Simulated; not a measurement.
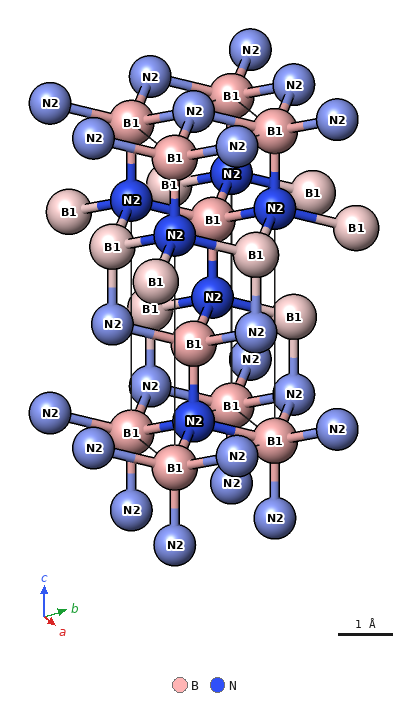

Fig. 1: The structure (ball-and-stick view of the cell 3 times as large as that of the calculation, set on its symmetry axes, seen slightly off an axis; neighbours outside the cell are drawn fainter; atoms are numbered from 1 in the order of the input). Near neighbours in the crystal (not all of them lie inside the picture): B has 4 N at 1.50 to 1.68 Å; N has 4 B at 1.50 to 1.68 Å.

## Two runs on BN

System: BN (R3m, 2 atoms in the cell).
Method of run A: DFT PBE, scalar-relativistic, plane waves, PAW, PAW set soft_1, no spin polarisation.

The structure derives from a Materials Project entry. Text and figures count atoms from 1; the logs count them from 0 in places.

### Input, run A
```yaml
crystal:
  lattice:
    - [0.0, 1.9590029065, 1.9590029065]
    - [1.9590029065, 0.0, 1.9590029065]
    - [1.8106410864, 1.8106410864, 0.1483618201]
  atoms:
    - { symbol: B, position: [0.0, 0.0, 0.0] }
    - { symbol: "N", position: [0.75, 0.75, 0.75] }
basis:
  ecutwfc: 520.0
kpoints:
  mp_grid: { grid: [12, 12, 12] }
hamiltonian:
  xc: pbe
  pseudopotentials: { kind: paw, paw: { folder: soft_1 } }
scf:
  occupations: { method: gaussian, width: 0.05 }
output:
  forces: true
  stress: true
  eigenvalues: true
```

Launched with:
```bash
dft run input.yaml --threads 1 --pin off --max-ram 2048MiB --backend cpu --events-out ev --progress --plain --runs-dir out
```

Hardware: 1 thread of Arm Neoverse N1, 98 GiB of memory available, shared host.

### Output, shortened to warnings, some set-up lines, iterations and results (run A)
```
Basis set: ecut = 520 eV, 349 PW (Γ), exchange–correlation on 48×48×40 points (8 copies of the dense FFT grid, shifted against one another)
Symmetry: 6 space group operations
k-points: 189 of 1728 (time reversal used)
Initial density: superposition of atomic densities (chi_scale 0.1, normalization cell, long waves kept (reshape's long-wave potential 0.00 eV rms))
[...]
SCF iter   1: F=—  HF=-542.402877 eV  |F-HF|=—  |Δ(HF+E_count)|=         —  Δρ=1.27e-1  dr2=1.86e0  ethr=3.10e-3  ⟨swp⟩=4.2  Hψ=9671  notcnv=0
SCF iter   2: F=—  HF=-541.896889 eV  |F-HF|=—  |Δ(HF+E_count)|=   5.06e-1  Δρ=5.09e-2  dr2=2.61e-1  ethr=3.10e-3  ⟨swp⟩=2.8  Hψ=4474  notcnv=0
SCF iter   3: F=—  HF=-541.843925 eV  |F-HF|=—  |Δ(HF+E_count)|=   5.30e-2  Δρ=7.01e-3  dr2=2.96e-3  ethr=3.10e-3  ⟨swp⟩=3.0  Hψ=2988  notcnv=0
SCF iter   4: F=—  HF=-541.844746 eV  |F-HF|=—  |Δ(HF+E_count)|=   8.22e-4  Δρ=4.94e-4  dr2=1.25e-5  ethr=3.69e-5  ⟨swp⟩=1.9  Hψ=2161  notcnv=0
SCF iter   5: F=—  HF=-541.844758 eV  |F-HF|=—  |Δ(HF+E_count)|=   1.12e-5  Δρ=4.69e-5  dr2=1.02e-7  ethr=1.56e-7  ⟨swp⟩=2.6  Hψ=2293  notcnv=0
SCF iter   6: F=-541.844758 eV  HF=-541.844758 eV  |F-HF|=2.86e-9  |Δ(HF+E_count)|=   9.11e-8  Δρ=8.13e-6  dr2=3.40e-9  ethr=1.25e-9  ⟨swp⟩=5.0  Hψ=7575  notcnv=0
SCF 1 converged in 6 iterations: F = -541.844758 eV  dr2 = 3.40e-9
SCF converged after 6 iterations
Free energy (F): -541.844758 eV
Harris-Foulkes:  -541.844758 eV  (|F-HF|=2.86e-9)
Internal energy: -541.844758 eV  (E = F + TS)
E sigma→0 (E₀):  -541.844758 eV
Fermi energy:    11.308430 eV
--- Per-component energies (eV) ---
  E_band       = 16.230749
  E_kinetic    = 177.328543
  E_local      = -173.687243  (includes V_loc(G=0)·N_el)
  E_nonlocal   = 42.056006
  E_hartree    = 53.179087
  E_xc         = -91.561800
  E_vxc        = -113.090420  (∫ρ·V_xc dr)
  E_paw        = -206.090551  (= ΣΔE_a)
  E_vpaw       = -22.734256  (= ΣTr[D̂ρ^β])
  E_aug_tail   = -0.000027  (compensation charges beyond the density's cutoff)
  E_ewald      = -343.068773
  E_smearing   = -0.000000  (= −TS)
  E_closure    = 0.000000  (closes the sum)
  Σ components = -541.844758   (vs F -541.844758, Δ=0.00e0)
--- Forces (eV/Å), atoms counted from 1 ---
  atom   1  B     -0.10930019    -0.10930019     0.10930019
  atom   2  N      0.10928236     0.10928236    -0.10928236
  max |Σ_I F_I| component: 1.78e-5 eV/Å
--- Stress (GPa, compression-positive) ---
      -28.122327      27.728056     -27.728056
       27.728056     -28.122327     -27.728056
      -27.728056     -27.728056     -28.122327
  P = ⅓ Tr σ = -28.1223 GPa (-281.223 kbar)
```

For run B the input was changed thus:
```diff
-  mp_grid: { grid: [12, 12, 12] }
+  mp_grid: { grid: [12, 11, 13] }
+  max_iter: 60
```

Predict how the results change.

The energy doesn't change within 0.01 meV per atom. The gap on the mesh goes from 4.03 to 4.11 eV. The number of SCF iterations is the same. The irreducible k-points go from 189 to 859. On the same kind of shared host run B took about 4.2 times as long.

### Output, shortened to warnings, some set-up lines, iterations and results (run B)
```
Warning: crystal.symmetry: narrowed to the stabiliser of the k-point mesh — unitary ops 6 → 1; excluded 5 operations that carry a point of the 12×11×13 mesh (shift [0, 0, 0]) off the mesh (the run samples exactly the mesh kpoints.mp_grid names, as under crystal.symmetry.detect: false, and its converged state has the mesh's symmetry, not the crystal's; ε∞, the Born charges and the force constants …
Basis set: ecut = 520 eV, 349 PW (Γ), exchange–correlation on 48×48×40 points (8 copies of the dense FFT grid, shifted against one another)
Symmetry: 1 space group operations
k-points: 859 of 1716 (time reversal used)
Initial density: superposition of atomic densities (chi_scale 0.1, normalization cell, long waves kept (reshape's long-wave potential 0.00 eV rms))
[...]
SCF iter   1: F=—  HF=-542.402876 eV  |F-HF|=—  |Δ(HF+E_count)|=         —  Δρ=1.27e-1  dr2=1.86e0  ethr=3.10e-3  ⟨swp⟩=4.2  Hψ=44124  notcnv=0
SCF iter   2: F=—  HF=-541.896884 eV  |F-HF|=—  |Δ(HF+E_count)|=   5.06e-1  Δρ=5.09e-2  dr2=2.61e-1  ethr=3.10e-3  ⟨swp⟩=2.8  Hψ=20399  notcnv=0
SCF iter   3: F=—  HF=-541.843928 eV  |F-HF|=—  |Δ(HF+E_count)|=   5.30e-2  Δρ=7.01e-3  dr2=2.96e-3  ethr=3.10e-3  ⟨swp⟩=3.0  Hψ=13628  notcnv=0
SCF iter   4: F=—  HF=-541.844746 eV  |F-HF|=—  |Δ(HF+E_count)|=   8.19e-4  Δρ=4.92e-4  dr2=1.25e-5  ethr=3.69e-5  ⟨swp⟩=2.0  Hψ=9910  notcnv=0
SCF iter   5: F=—  HF=-541.844757 eV  |F-HF|=—  |Δ(HF+E_count)|=   1.07e-5  Δρ=4.69e-5  dr2=1.03e-7  ethr=1.56e-7  ⟨swp⟩=2.6  Hψ=10477  notcnv=0
SCF iter   6: F=-541.844757 eV  HF=-541.844757 eV  |F-HF|=2.93e-9  |Δ(HF+E_count)|=   9.15e-8  Δρ=8.19e-6  dr2=3.45e-9  ethr=1.25e-9  ⟨swp⟩=5.0  Hψ=34484  notcnv=0
SCF 1 converged in 6 iterations: F = -541.844757 eV  dr2 = 3.45e-9
SCF converged after 6 iterations
Free energy (F): -541.844757 eV
Harris-Foulkes:  -541.844757 eV  (|F-HF|=2.93e-9)
Internal energy: -541.844757 eV  (E = F + TS)
E sigma→0 (E₀):  -541.844757 eV
Fermi energy:    11.348480 eV
--- Per-component energies (eV) ---
  E_band       = 16.230749
  E_kinetic    = 177.328512
  E_local      = -173.687229  (includes V_loc(G=0)·N_el)
  E_nonlocal   = 42.056029
  E_hartree    = 53.179080
  E_xc         = -91.561794
  E_vxc        = -113.090411  (∫ρ·V_xc dr)
  E_paw        = -206.090556  (= ΣΔE_a)
  E_vpaw       = -22.734261  (= ΣTr[D̂ρ^β])
  E_aug_tail   = -0.000027  (compensation charges beyond the density's cutoff)
  E_ewald      = -343.068773
  E_smearing   = -0.000000  (= −TS)
  E_closure    = -0.000000  (closes the sum)
  Σ components = -541.844757   (vs F -541.844757, Δ=0.00e0)
--- Forces (eV/Å), atoms counted from 1 ---
  atom   1  B     -0.10930033    -0.10930363     0.10930135
  atom   2  N      0.10928260     0.10928519    -0.10928358
  max |Σ_I F_I| component: 1.84e-5 eV/Å
--- Stress (GPa, compression-positive) ---
      -28.122204      27.728213     -27.728046
       27.728213     -28.122192     -27.728153
      -27.728046     -27.728153     -28.122198
  P = ⅓ Tr σ = -28.1222 GPa (-281.222 kbar)
```

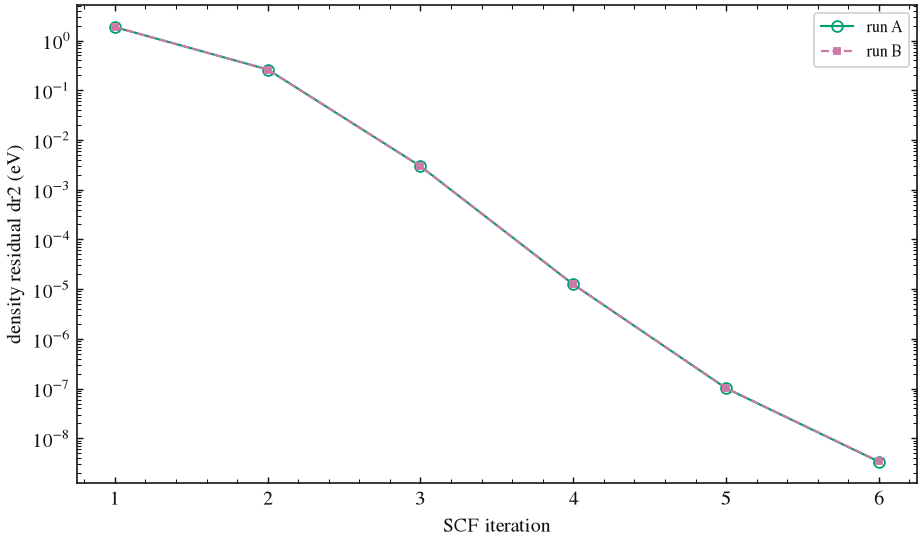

Fig. 2: Convergence of the two runs: density residual dr2 against the SCF iteration. Run A takes 6 iterations in all, and run B takes 6.

### The two runs side by side

```tsv
quantity	run A	run B
outcome	converged	converged
free energy per atom (eV)	−270.9224	−270.9224
gap on the mesh (eV)	4.03	4.11
pressure (GPa)	−28.12	−28.12
largest force (eV/Å)	0.189	0.189
SCF iterations	6	6
irreducible k-points	189	859
plane waves at Γ	349	349
wall time (shared host)	5.3 s	22 s
```

For run A: The cell is under a tension of 28 GPa at this level, so it is not at its volume of zero pressure. For run B: A setting was made wrong on purpose: a mesh that breaks the symmetry (`kpoints.mp_grid.grid`). It hardly changed the energy here: the run converged to that of the sound run within 1 meV per atom. Warnings: the k-point mesh lowers the symmetry that the run can use.
